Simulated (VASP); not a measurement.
System: ZrS, space group P4/nmm, 4 atoms in the cell. The cell is scaled at fixed shape and fractional positions; at the middle volume, a = 3.550 Å, c = 6.310 Å (tetragonal axes). VASP; PBE, VASP PAW PBE potentials, release 64 (Zr_sv, S), no spin polarisation, no spin-orbit coupling, 8×8×4 k mesh, 520 eV cutoff, Fermi-Dirac smearing of 0.05 eV.

It is a metal. At 19.88 Å³/atom some levels near the Fermi level are M double above at +0.84 eV, X double below at −0.49 eV and Γ single below at −0.69 eV (named by k point, degeneracy and side).

Question: How does each level move against the Fermi level from 18.69 Å³/atom to 21.07 Å³/atom?

Answer: M double above goes from +0.93 to +0.75 eV, X double below goes from −0.53 to −0.46 eV and Γ single below goes from −0.60 to −0.77 eV.

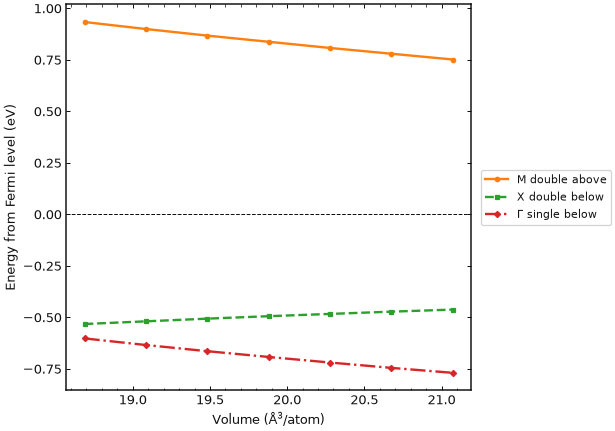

Levels at named k points against volume, from the Fermi level of each run. Each is named by its point, its degeneracy (spin aside) and its side of the Fermi level at the middle volume, where it is the nearest level on that side.

| volume | M double above (eV) | X double below (eV) | Γ single below (eV) |
| --- | --- | --- | --- |
| 18.69 Å³/atom | 0.93 | −0.53 | −0.60 |
| 19.09 Å³/atom | 0.90 | −0.52 | −0.63 |
| 19.48 Å³/atom | 0.87 | −0.51 | −0.66 |
| 19.88 Å³/atom | 0.84 | −0.49 | −0.69 |
| 20.28 Å³/atom | 0.81 | −0.48 | −0.72 |
| 20.68 Å³/atom | 0.78 | −0.47 | −0.74 |
| 21.07 Å³/atom | 0.75 | −0.46 | −0.77 |

The Fermi level is that of this mesh and smearing. The pressure runs from 1 to −11 GPa along the series.

Wall times with 4 atoms in the input: PBE equation of state (6 runs), 61 to 85 s each; PBE single point, 68 s. They ran on one MPI rank of Intel Xeon Platinum 8488C (Sapphire Rapids). Launch command: `mpirun -np 1 vasp_std > vasp.out`. The times give a sense of scale, and aren't a controlled comparison. The hosts were shared with other jobs, which can slow a run.
